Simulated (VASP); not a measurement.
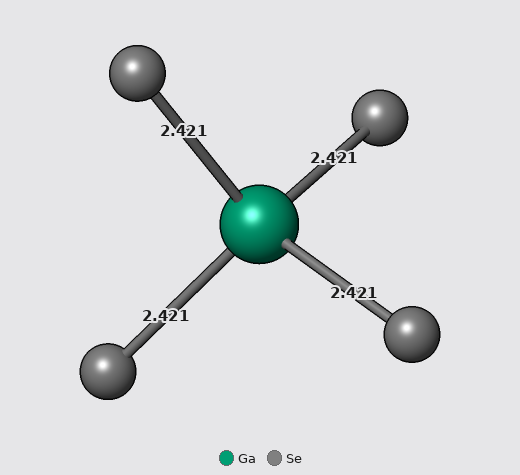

The surroundings of site Ga1 (at 0.000, 0.000, 0.000) in ZnGa2Se4 in space group I-4, with bond lengths in Å.

The cell is taken from a cell listed in the Materials Project, as set up for an electronic-structure calculation.

```
CELL_PARAMETERS angstrom
5.56148 0.00000 0.00000
0.00000 5.56148 0.00000
0.00000 0.00000 10.95322
ATOMIC_POSITIONS crystal
Se 0.23569 0.25724 0.13218
Se 0.24276 0.73569 0.36782
Se 0.76431 0.74276 0.13218
Se 0.75724 0.26431 0.36782
Ga 0.00000 0.00000 0.00000
Ga 0.50000 0.00000 0.25000
Zn 0.50000 0.50000 0.00000
Se 0.73569 0.75724 0.63218
Se 0.74276 0.23569 0.86782
Se 0.26431 0.24276 0.63218
Se 0.25724 0.76431 0.86782
Ga 0.50000 0.50000 0.50000
Ga 0.00000 0.50000 0.75000
Zn 0.00000 0.00000 0.50000
```

Bond valence s = exp((R0 − d)/b), R0 fitted to published crystal structures with b = 0.37 Å; R0 in Å: Ga3+–Se 2.297.

Calculate the bond-valence sum of Ga1 from the bonds drawn.

Answer. 4 × 0.715 = 2.86 v.u., against a formal valence of 3: underbonded (bonds long for this ion) by 0.14.

Further R0 (Å): Zn2+–Se 2.221.

And over the whole structure?

Answer.
| site | x, y, z | formal valence | bond-valence sum | difference |
| --- | --- | --- | --- | --- |
| Se1 | 0.236, 0.257, 0.132 | −2 | 1.96 | -0.04 |
| Ga1 | 0.000, 0.000, 0.000 | +3 | 2.89 | -0.11 |
| Ga2 | 0.500, 0.000, 0.250 | +3 | 2.87 | -0.13 |
| Zn1 | 0.500, 0.500, 0.000 | +2 | 2.09 | 0.09 |

These sums include all anions within 5 Å. The global instability index (root mean square of the differences over all atoms) is 0.08 v.u.: little strain. The cell was not relaxed for this table, and a volume that is off by a few per cent shifts all sums together.

Time and hardware: the PBE single point behind this (7 atoms in its input) took 6.4 min of wall time on one MPI rank of Intel Xeon 6975P-C (Granite Rapids). Command: `mpirun -np 1 vasp_std > vasp.out`. The host was shared with other jobs.
